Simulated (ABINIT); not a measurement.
# Run report: MoS2, band-structure run (part 1 of 2)

System: MoS2 (3 atoms in the cell).
Method: Kohn-Sham DFT of a periodic cell, PBEsol, JTH PAW PBE v2.0, no spin polarisation (ABINIT 10.8.3).

The structure derives from an entry of the Crystallography Open Database.

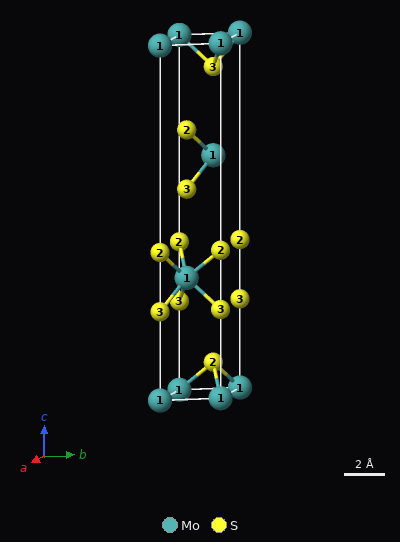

The structure (ball-and-stick view of the cell 3 times as large as that of the calculation, set on its symmetry axes, seen slightly off an axis; atoms are numbered from 1 in the order of the input). An atom can appear more than once, as a periodic image. Near neighbours in the periodic cell (some may lie outside the picture): Mo has 6 S at 2.39 Å; S has 3 Mo at 2.39 Å.

Key numbers:

- outcome: converged
- space group (tolerance 0.01 Å): R3m (160)
- electrons treated: 26
- free energy: −2436.9303 eV
- Fermi energy: 8.837 eV
- gap on the k-point mesh: 0.91 eV
- gap on the band path: 1.77 eV
- pressure: 0.57 GPa
- largest force (length of the vector): 0.289 eV/Å
- hardware: 1 thread of Arm Neoverse V1, 24 GiB of memory available, shared host
- wall time: 5.9 min
- peak memory: 0.31 GiB

Input:
```
# Datasets: ground state, then fixed potential
ndtset 2

# Pseudopotentials
pp_dirpath "./"
pseudos "Mo.GGA_PBE-JTH.xml, S.GGA_PBE-JTH.xml"

# Structure
acell 6.4149071181 6.4149071181 6.414907118 Angstrom
rprim
     0.2463013058     0.1422021252     0.9587044499
    -0.2463013058     0.1422021252     0.9587044499
     0.0000000000    -0.2844042504     0.9587044499
ntypat 2
znucl 42 16
natom 3
typat 1 2 2
xred
     0.0000000000     0.0000000000     0.0000000000
     0.4170000000     0.4170000000     0.4170000000
     0.2500000000     0.2500000000     0.2500000000

# Plane-wave basis
ecut 20.0
pawecutdg 40.0
pawxcdev 0

# Exchange and correlation
ixc -116133

# Bands and occupations
occopt 3
tsmear 0.05 eV

# SCF cycle
nstep 100

# Output
iomode 3
prtwf 0
prteig 0
prtebands 0
enunit 1
prtden1 1
prtvha1 1
prtvclmb1 1
prtpot1 1

# Dataset 1
kptopt1 1
ngkpt1 10 10 10
nshiftk1 1
shiftk1 0.0 0.0 0.0
nband1 17
tolvrs1 1.0e-9

# Dataset 2: bands along G-L-B1
iscf2 -2
getden2 1
nband2 23
nbdbuf2 4
tolwfr2 1.0e-11
kptopt2 -2
ndivsm2 5
prteig2 1
prtvol2 -3
kptbounds2
     0.0000000000     0.0000000000     0.0000000000
     0.5000000000     0.0000000000     0.0000000000
     0.5000000000     0.1813340090    -0.1813340090
```

Run as:
```bash
abinit run.abi > log 2>&1
```

What the program printed:
```
.Version 10.8.3 of ABINIT
 DATASET    1 : space group R3 m (#160); Bravais hR (rhombohedral)
================================================================================
 Values of the parameters that define the memory need for DATASET  1.
     intxc =       0    ionmov =       0      iscf =      17    lmnmax =      18
     lnmax =       6     mgfft =      50  mpssoang =       3    mqgrid =    3001
     natom =       3  nloc_mem =       2    nspden =       1   nspinor =       1
    nsppol =       1      nsym =       6    n1xccc =       1    ntypat =       2
    occopt =       3   xclevel =       2
       mpw =        1553          nfft =      125000          nkpt =         116
 PAW method is used; the additional fine FFT grid is defined by:
   mgfftf=        72    nfftf =    373248
================================================================================
================================================================================

 DATASET    2 : space group R3 m (#160); Bravais hR (rhombohedral)
================================================================================
 Values of the parameters that define the memory need for DATASET  2.
     intxc =       0    ionmov =       0      iscf =      -2    lmnmax =      18
     lnmax =       6     mgfft =      50  mpssoang =       3    mqgrid =    3001
     natom =       3  nloc_mem =       2    nspden =       1   nspinor =       1
    nsppol =       1      nsym =       6    n1xccc =       1    ntypat =       2
    occopt =       3   xclevel =       2
       mpw =        1550          nfft =      125000          nkpt =          14
 PAW method is used; the additional fine FFT grid is defined by:
   mgfftf=        72    nfftf =    373248
================================================================================
================================================================================

--------------------------------------------------------------------------------
------------- Echo of variables that govern the present computation ------------
--------------------------------------------------------------------------------
 -outvars: echo values of preprocessed input variables --------
            acell      1.2122417576E+01  1.2122417576E+01  1.2122417576E+01 Bohr
              amu      9.59400000E+01  3.20660000E+01
             ecut      2.00000000E+01 Hartree
           enunit           1
           getden1          0
           getden2          1
             iscf1         17
             iscf2         -2
              ixc     -116133
           jdtset        1    2
           kptopt1          1
           kptopt2         -2
         kptrlatt       10    0    0      0   10    0      0    0   10
          kptrlen1     5.97153456E+01
          kptrlen2     3.00000000E+01
            natom           3
            nband1         17
            nband2         23
           nbdbuf1          0
           nbdbuf2          4
           ndtset           2
           ndivsm1          0
           ndivsm2          5
            ngfft          50      50      50
          ngfftdg          72      72      72
             nkpt1        116
             nkpt2         14
            nstep         100
             nsym           6
           ntypat           2
           occopt           3
        pawecutdg      4.00000000E+01 Hartree
         pawxcdev           0
        prtebands           0
           prteig1          0
           prteig2          1
           prtpot1          1
           prtpot2          0
         prtvclmb1          1
         prtvclmb2          0
           prtvha1          1
           prtvha2          0
           prtvol1          0
           prtvol2         -3
            prtwf           0
            rprim      2.4630130580E-01  1.4220212520E-01  9.5870444990E-01
                      -2.4630130580E-01  1.4220212520E-01  9.5870444990E-01
                       0.0000000000E+00 -2.8440425040E-01  9.5870444990E-01
           shiftk1     0.00000000E+00  0.00000000E+00  0.00000000E+00
           shiftk2     5.00000000E-01  5.00000000E-01  5.00000000E-01
          spgroup         160
           tolvrs1     1.00000000E-09
           tolvrs2     0.00000000E+00
           tolwfr1     0.00000000E+00
           tolwfr2     1.00000000E-11
           tsmear      1.83746611E-03 Hartree
            typat      1  2  2
           useylm           1
           xangst      0.0000000000E+00  0.0000000000E+00  0.0000000000E+00
                       4.7842516902E-17  1.1859794830E-11  7.6936499997E+00
                       0.0000000000E+00  7.1100996618E-12  4.6124999998E+00
            xcart      0.0000000000E+00  0.0000000000E+00  0.0000000000E+00
                       9.0409254119E-17  2.2411764139E-11  1.4538891408E+01
                       0.0000000000E+00  1.3436141089E-11  8.7163617554E+00
             xred      0.0000000000E+00  0.0000000000E+00  0.0000000000E+00
                       4.1700000000E-01  4.1700000000E-01  4.1700000000E-01
                       2.5000000000E-01  2.5000000000E-01  2.5000000000E-01
            znucl       42.00000   16.00000

================================================================================

 chkinp: Checking input parameters for consistency, jdtset=   1.

 chkinp: Checking input parameters for consistency, jdtset=   2.

================================================================================
== DATASET  1 ==================================================================

--- !DatasetInfo
iteration_state: {dtset: 1, }
dimensions: {natom: 3, nkpt: 116, mband: 17, nsppol: 1, nspinor: 1, nspden: 1, mpw: 1553, }
cutoff_energies: {ecut:  20.0, pawecutdg:  40.0, }
electrons: {nelect:   2.60000000E+01, charge:   0.00000000E+00, occopt:   3.00000000E+00, tsmear:   1.83746611E-03, }
meta: {optdriver: 0, ionmov: 0, optcell: 0, iscf: 17, paral_kgb: 0, }
...

 Real(R)+Recip(G) space primitive vectors, cartesian coordinates (Bohr,Bohr^-1):
 R(1)=  2.9857673  1.7238335 11.6218157  G(1)=  0.1674611  0.0966837  0.0286817
 R(2)= -2.9857673  1.7238335 11.6218157  G(2)= -0.1674611  0.0966837  0.0286817
 R(3)=  0.0000000 -3.4476671 11.6218157  G(3)=  0.0000000 -0.1933675  0.0286817
 Unit cell volume ucvol=  3.5890253E+02 bohr^3
 Angles (23,13,12)=  2.85174998E+01  2.85174998E+01  2.85174998E+01 degrees

 Coarse grid specifications (used for wave-functions):

 getcut: wavevector=  0.0000  0.0000  0.0000  ngfft=  50  50  50
         ecut(hartree)=     20.000   => boxcut(ratio)=   2.04882

 Fine grid specifications (used for densities):

 getcut: wavevector=  0.0000  0.0000  0.0000  ngfft=  72  72  72
         ecut(hartree)=     40.000   => boxcut(ratio)=   2.08681

--- Pseudopotential description ------------------------------------------------
- pspini: atom type   1  psp file is ./Mo.GGA_PBE-JTH.xml
 Pseudopotential format is: paw10
 basis_size (lnmax)=  6 (lmn_size= 18), orbitals=   0   0   1   1   2   2
 Spheres core radius: rc_sph= 2.20740211
 Shapefunction is SIN type: shapef(r)=[sin(pi*r/rshp)/(pi*r/rshp)]**2
 Radius for shape functions =  1.91008465
 Compensation charge density is not taken into account in XC energy/potential

- pspini: atom type   2  psp file is ./S.GGA_PBE-JTH.xml
 Pseudopotential format is: paw10
 basis_size (lnmax)=  4 (lmn_size=  8), orbitals=   0   0   1   1
 Spheres core radius: rc_sph= 1.90380259
 Shapefunction is SIN type: shapef(r)=[sin(pi*r/rshp)/(pi*r/rshp)]**2
 Radius for shape functions =  1.40128485
 Compensation charge density is not taken into account in XC energy/potential

   8.88596673E+02                                ecore*ucvol(ha*bohr**3)
--------------------------------------------------------------------------------

================================================================================

--- !BeginCycle
iteration_state: {dtset: 1, }
solver: {iscf: 17, nstep: 100, nline: 4, wfoptalg: 10, }
tolerances: {tolvrs: 1.00E-09, }
...

     iter   Etot(hartree)      deltaE(h)  residm     nres2
 ETOT  1  -89.004094629345    -8.900E+01 2.955E+00 4.859E+01
 ETOT  2  -89.561900118654    -5.578E-01 1.389E-01 7.647E+00
 ETOT  3  -89.556482697591     5.417E-03 1.569E-02 2.294E+00
 ETOT  4  -89.555669236413     8.135E-04 2.155E-03 2.942E-01
 ETOT  5  -89.555541763996     1.275E-04 3.308E-04 2.706E-02
 ETOT  6  -89.555533628312     8.136E-06 9.140E-05 5.541E-03
 ETOT  7  -89.555535270747    -1.642E-06 1.324E-05 4.006E-04
 ETOT  8  -89.555535697083    -4.263E-07 3.535E-06 5.361E-05
 ETOT  9  -89.555535874793    -1.777E-07 5.193E-07 4.721E-06
 ETOT 10  -89.555535876955    -2.162E-09 1.769E-07 2.731E-07
 ETOT 11  -89.555535877839    -8.844E-10 2.276E-08 1.482E-08
 ETOT 12  -89.555535877872    -3.268E-11 9.090E-09 2.975E-09
 ETOT 13  -89.555535877882    -9.720E-12 1.074E-09 2.737E-10

 At SCF step   13       nres2   =  2.74E-10 < tolvrs=  1.00E-09 =>converged.

 Cartesian components of stress tensor (hartree/bohr^3)
  sigma(1 1)=  1.37198344E-05  sigma(3 2)= -2.49345430E-13
  sigma(2 2)=  1.37198351E-05  sigma(3 1)=  0.00000000E+00
  sigma(3 3)= -8.51590262E-05  sigma(2 1)=  0.00000000E+00

--- !ResultsGS
iteration_state: {dtset: 1, }
comment   : Summary of ground state results
lattice_vectors:
- [  2.9857673,   1.7238335,  11.6218157, ]
- [ -2.9857673,   1.7238335,  11.6218157, ]
- [  0.0000000,  -3.4476671,  11.6218157, ]
lattice_lengths: [  12.12242,   12.12242,   12.12242, ]
lattice_angles: [ 28.517,  28.517,  28.517, ] # degrees, (23, 13, 12)
lattice_volume:   3.5890253E+02
convergence: {deltae: -9.720E-12, res2:  2.737E-10, residm:  1.074E-09, diffor: null, }
etotal    :  -8.95555359E+01
entropy   :   0.00000000E+00
fermie    :   3.24770643E-01
cartesian_stress_tensor: # hartree/bohr^3
- [  1.37198344E-05,   0.00000000E+00,   0.00000000E+00, ]
- [  0.00000000E+00,   1.37198351E-05,  -2.49345430E-13, ]
- [  0.00000000E+00,  -2.49345430E-13,  -8.51590262E-05, ]
pressure_GPa:   5.6605E-01
xred      :
- [  0.0000E+00,   0.0000E+00,   0.0000E+00, Mo]
- [  4.1700E-01,   4.1700E-01,   4.1700E-01,  S]
- [  2.5000E-01,   2.5000E-01,   2.5000E-01,  S]
cartesian_forces: # hartree/bohr
- [ -2.64544715E-19,  -5.92563010E-14,   1.69146910E-03, ]
- [ -2.92097555E-19,  -1.37711499E-13,   3.93098659E-03, ]
- [  5.56642269E-19,   1.96967800E-13,  -5.62245569E-03, ]
force_length_stats: {min:   1.69146910E-03, max:   5.62245569E-03, mean:   3.74830379E-03, }
...

 Integrated electronic density in atomic spheres:
 ------------------------------------------------
 Atom  Sphere_radius  Integrated_density
    1        2.20740         11.30546796
    2        1.90380          3.58850225
    3        1.90380          3.59406873

================================================================================

 ----iterations are completed or convergence reached----

 Mean square residual over all n,k,spin=   23.974E-13; max=  10.739E-10
 reduced coordinates (array xred) for    3 atoms
       0.000000000000      0.000000000000      0.000000000000
       0.417000000000      0.417000000000      0.417000000000
       0.250000000000      0.250000000000      0.250000000000
 rms dE/dt=  4.7411E-02; max dE/dt=  6.5491E-02; dE/dt below (all hartree)
    1      -0.019510269713     -0.019510269713     -0.019510269713
    2      -0.045537529267     -0.045537529267     -0.045537529267
    3       0.065490815969      0.065490815969      0.065490815969

 cartesian coordinates (angstrom) at end:
    1      0.00000000000000     0.00000000000000     0.00000000000000
    2      0.00000000000000     0.00000000001186     7.69364999973191
    3      0.00000000000000     0.00000000000711     4.61249999983927

 cartesian forces (hartree/bohr) at end:
    1     -0.00000000000000    -0.00000000000006     0.00169146909521
    2     -0.00000000000000    -0.00000000000014     0.00393098659266
    3      0.00000000000000     0.00000000000020    -0.00562245568786
 frms,max,avg= 2.3552714E-03 5.6224557E-03   0.000E+00  0.000E+00 -1.271E-05 h/b

 cartesian forces (eV/Angstrom) at end:
    1     -0.00000000000000    -0.00000000000305     0.08697883800686
    2     -0.00000000000000    -0.00000000000708     0.20213945795320
    3      0.00000000000000     0.00000000001013    -0.28911829596007
 frms,max,avg= 1.2111293E-01 2.8911830E-01   0.000E+00  0.000E+00 -6.534E-04 e/A
 length scales= 12.122417576345 12.122417576345 12.122417576156 bohr
              =  6.414907118100  6.414907118100  6.414907118000 angstroms
 Fermi (or HOMO) energy (eV) =   8.83746   Average Vxc (eV)= -10.95521
 Eigenvalues (   eV  ) for nkpt= 116  k points:
 kpt#   1, nband= 17, wtk=  0.00100, kpt=  0.0000  0.0000  0.0000 (reduced coord)
 -53.06878  -27.25958  -27.02199  -27.02199   -6.71243   -4.96411    1.36731    4.94549
   4.94549    6.09328    6.09328    7.16617    7.22698   10.45059   10.45059   10.88580
  10.88580
 prteigrs : prtvol=0 or 1, do not print more k-points.

--- !EnergyTerms
iteration_state     : {dtset: 1, }
comment             : Components of total free energy in Hartree
kinetic             :  1.86339601022618E+01
hartree             :  2.89081710416387E+01
xc                  : -1.12112925374820E+01
Ewald energy        : -5.94751984602190E+01
psp_core            :  2.47587188566273E+00
local_psp           : -8.15193599168704E+01
PAW spherical_terms :  1.26323118052713E+01
internal            : -8.95555360797369E+01
'-kT*entropy'       : -4.87576828631334E-08
total_energy        : -8.95555361284946E+01
total_energy_eV     : -2.43693028405837E+03
...

--- !EnergyTermsDC
iteration_state     : {dtset: 1, }
comment             : '"Double-counting" decomposition of free energy'
band_energy         : -8.19853737890219E+00
Ewald energy        : -5.94751984602190E+01
psp_core            :  2.47587188566273E+00
xc_dc               : -2.74643057115219E+01
PAW spherical_terms :  3.10663383585621E+00
internal            : -8.95555358291242E+01
'-kT*entropy'       : -4.87576828631334E-08
total_energy_dc     : -8.95555358778819E+01
total_energy_dc_eV  : -2.43693027723885E+03
...

--- !EnergyTermsWithPAWCore
iteration_state     : {dtset: 1, }
comment             : 'Components of total free energy, including PAW core contributions'
Total energy        : -4.84411082891867E+03
Total energy DC     : -4.84411082866805E+03
Total energy (eV)   : -1.31814970784045E+05
Total energy DC (eV): -1.31814970777226E+05
...

 Cartesian components of stress tensor (hartree/bohr^3)
  sigma(1 1)=  1.37198344E-05  sigma(3 2)= -2.49345430E-13
  sigma(2 2)=  1.37198351E-05  sigma(3 1)=  0.00000000E+00
  sigma(3 3)= -8.51590262E-05  sigma(2 1)=  0.00000000E+00

-Cartesian components of stress tensor (GPa)         [Pressure=  5.6605E-01 GPa]
- sigma(1 1)=  4.03651465E-01  sigma(3 2)= -7.33599583E-09
- sigma(2 2)=  4.03651485E-01  sigma(3 1)=  0.00000000E+00
- sigma(3 3)= -2.50546505E+00  sigma(2 1)=  0.00000000E+00

================================================================================
== DATASET  2 ==================================================================
```
